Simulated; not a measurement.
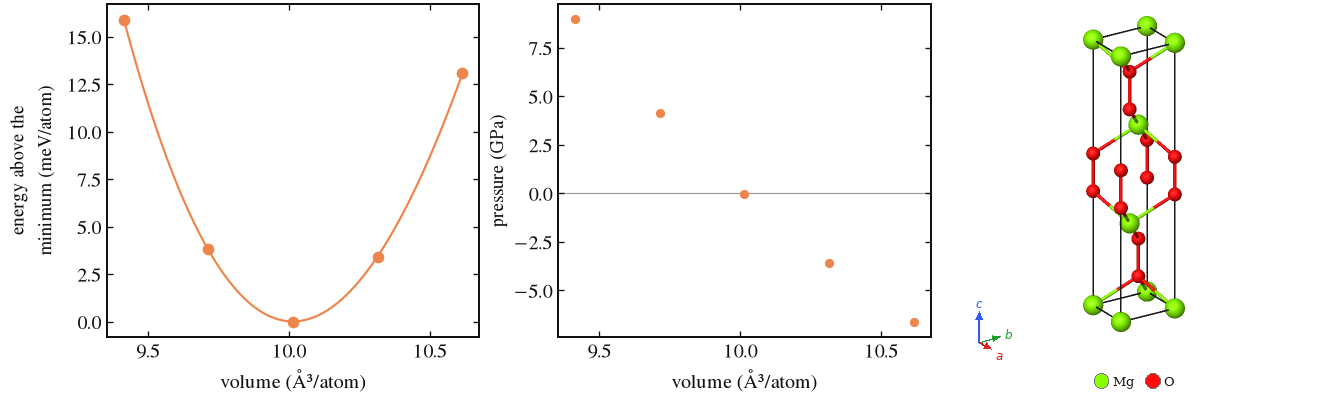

Plotted: energy above the minimum and pressure against volume for MgO₂, space group R-3m (No. 166). The conventional cell is drawn beside the plot.

Cell as given: a = 3.911 Å, b = 3.911 Å, c = 3.911 Å, α = 47.77°, β = 47.77°, γ = 47.77°; 3 atoms.

Method: third-order Birch-Murnaghan fit to density functional energies at scaled volumes of the given relaxed cell, shape and atoms relaxed at each volume (as far as symmetry leaves them free); energies count from the fitted minimum; plane waves with PAW datasets, Γ-centred k mesh. Level: PBEsol, no spin polarisation.

- wave cutoff: 420 eV
- k mesh: 12×12×12
- occupations: Gaussian
- smearing width: 0.02 eV

> Give the fitted equation-of-state parameters.

A third-order Birch–Murnaghan fit gives V0 = 10.01 Å³/atom, B0 = 128 GPa and B′ = 4.1.

> How does the pressure vary with volume?

It falls from 8.96 GPa at volume 9.414 Å³/atom to −6.61 GPa at 10.615 Å³/atom, and changes sign near 10.01 Å³/atom.

Wall-clock times with 3 atoms in the input, where recorded: PBEsol cell relaxation, 18 s on 4 threads of Arm Neoverse N1; PBEsol fixed-volume relaxation (4 runs), 28 to 31 s each on one thread of Arm Neoverse V2. The times give a sense of scale, and aren't a controlled comparison. The hosts were shared, and the program was a development build.
